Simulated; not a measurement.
CaC$_{2}$: several calculations on one system

**1. Relaxation**

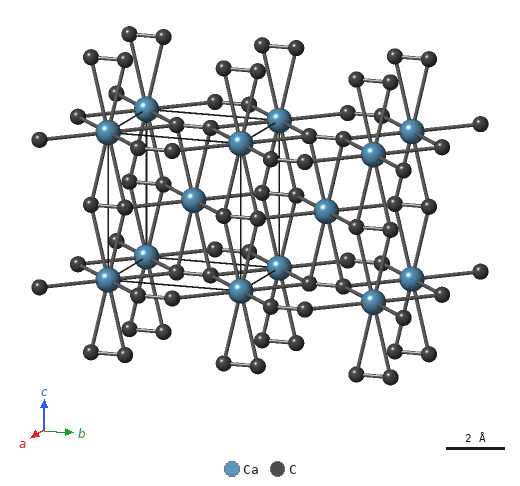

This is the input geometry for a relaxation of solid CaC₂ (set up in Immm). Style: ball-and-stick. Shown: the cell of the calculation, repeated 1 × 2 × 1 with one cell outlined, slightly off an axis.

Case: biaxial strain in the a-b plane of +1.5 %; c and atoms relaxed.

Theory: DFT r2SCAN, scalar-relativistic, plane waves, PAW.

Input
```yaml
crystal:
  lattice:
    - [3.8349311667, 0.0, 0.0]
    - [0.0, 4.9440377067, 0.0]
    - [0.0, 0.0, 5.2818688199]
  atoms:
    - { symbol: Ca, position: [0.0, 0.0, 0.0] }
    - { symbol: Ca, position: [0.5, 0.5, 0.5] }
    - { symbol: C, position: [0.0, 0.8718310098, 0.5] }
    - { symbol: C, position: [0.0, 0.1281689902, 0.5] }
    - { symbol: C, position: [0.5, 0.3718310098, 0.0] }
    - { symbol: C, position: [0.5, 0.6281689902, 0.0] }
basis:
  ecutwfc: 500
kpoints:
  mp_grid: { grid: [6, 6, 4] }
hamiltonian:
  xc: r2scan
scf:
  occupations: { method: gaussian, width: 0.02 }
output:
  forces: true
  stress: true
  eigenvalues: true
relax:
  adjacent_minimum: "off"
  f_tol: 0.008
  max_steps: 40
  cell: { stress_tol: 0.05, fix: [a, b, gamma] }
```

**Predict the outcome.**

The largest moves relative to the cell, 0.008 Å, are those of C3, C4, C5 and C6. C5 goes along +b. Ca stays in place. The volume changes by +0.4 %, with a unchanged at 3.835 Å, b unchanged at 4.944 Å, c 5.282 → 5.305 Å (+0.4 %). Among the contacts that change: C3–C4 1.267 → 1.251 Å, Ca1–C3 2.716 → 2.725 Å, Ca1–C5 2.656 → 2.662 Å. The space group stays Immm (No. 71). After 3 accepted moves (4 points after the start) the energy has fallen by 3.8 meV per atom. Largest force component: 1.3 eV/Å at the start, 0.0002 eV/Å at the end. Pressure: −2.84 GPa at the start and −1.58 GPa at the end. The SCF was repeated once at an unchanged geometry on a basis and grid sized afresh for the cell, which shifted the energy by less than 0.05 meV per atom at most. The run took roughly 70 core-seconds on a shared host.

**2. Relaxation**

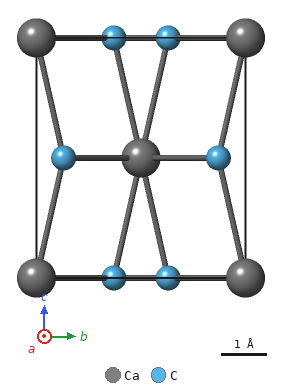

Starting structure of crystalline CaC₂ (set up in Immm). The picture is a ball-and-stick view of the cell of the calculation, seen along the a axis.

Case: biaxial strain in the a-b plane of -3.0 %; c and atoms relaxed.

The calculation used an electronic-structure code, DFT r2SCAN, scalar-relativistic, plane waves, PAW.

The input:
```yaml
crystal:
  lattice:
    - [3.6649095879, 0.0, 0.0]
    - [0.0, 4.7248439167, 0.0]
    - [0.0, 0.0, 5.4257744285]
  atoms:
    - { symbol: Ca, position: [0.0, 0.0, 0.0] }
    - { symbol: Ca, position: [0.5, 0.5, 0.5] }
    - { symbol: C, position: [0.0, 0.8701330426, 0.5] }
    - { symbol: C, position: [0.0, 0.1298669574, 0.5] }
    - { symbol: C, position: [0.5, 0.3701330426, 0.0] }
    - { symbol: C, position: [0.5, 0.6298669574, 0.0] }
basis:
  ecutwfc: 500
kpoints:
  mp_grid: { grid: [6, 6, 4] }
hamiltonian:
  xc: r2scan
scf:
  occupations: { method: gaussian, width: 0.02 }
output:
  forces: true
  stress: true
  eigenvalues: true
relax:
  adjacent_minimum: "off"
  f_tol: 0.008
  max_steps: 40
  cell: { stress_tol: 0.05, fix: [a, b, gamma] }
```

Predict the outcome.

After 3 accepted moves (4 points after the start) the energy has fallen by 25.7 meV per cell of the calculation. Largest force component: 1.5 eV/Å at the start, 0.00044 eV/Å at the end. The pressure goes from 5.49 to 4.25 GPa. The SCF was repeated once at an unchanged geometry on a basis and grid sized afresh for the cell, which shifted the energy by 0.1 meV per cell of the calculation at most. The largest moves relative to the cell, 0.008 Å, are those of C3, C4, C5 and C6. C4 goes along +b. Ca stays in place. Cell: a unchanged at 3.665 Å, b unchanged at 4.725 Å, c 5.426 → 5.382 Å (−0.8 %). Volume −0.8 %. Some distances before and after: Ca1–C3 2.781 → 2.762 Å, C3–C4 1.227 → 1.243 Å, Ca1–C5 2.533 → 2.527 Å. The space group stays Immm (No. 71). The run took roughly 60 core-seconds on a shared host.

**3. A change**

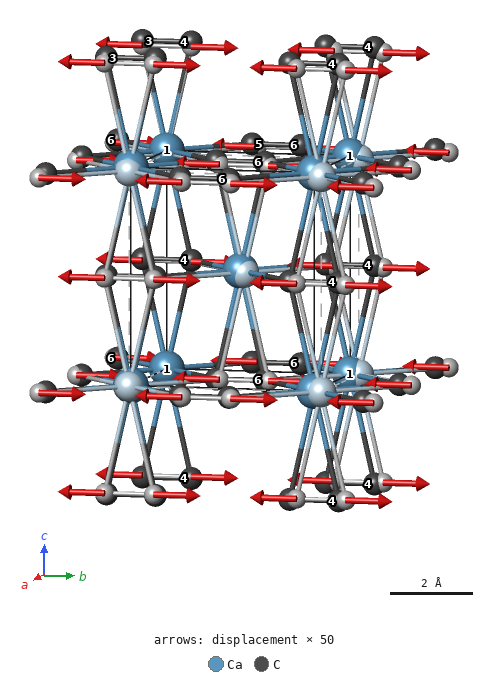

A crystal of CaC$_{2}$ (set up in Immm), drawn pale, and a changed version of it, drawn solid. The red arrows show how the atoms are displaced (without the part that the change of the cell carries along), magnified 50 times. Style: ball-and-stick. Shown: the cell of the calculation, slightly off an axis.

Theory: DFT r2SCAN, scalar-relativistic, plane waves, PAW. Settings: plane-wave cutoff 500 eV; k-point mesh 6 × 6 × 4; occupations gaussian; smearing width 0.02 eV; no spin polarisation.

**Describe the change and its computed effect.**

Biaxial strain in the a–b plane, −4.5 %, is applied. The c axis and the atoms are relaxed. Energy change: +43.1 meV per atom. The pressure goes from 0.0 to 7.0 GPa. The principal stresses (compression positive) are 11.5 GPa along b, 9.6 GPa along a, none along the third axis. The volume changes by −7.4 %, with a 3.778 → 3.608 Å (−4.5 %), b 4.871 → 4.652 Å (−4.5 %), c 5.330 → 5.409 Å (+1.5 %). The largest moves relative to the cell, 0.024 Å, are those of C atoms. Ca stays in place. Near-neighbour distances before and after: C–Ca 2.617 → 2.483 Å, C–Ca 2.737 → 2.775 Å, C–C 1.249 → 1.240 Å. The space group stays Immm (No. 71).
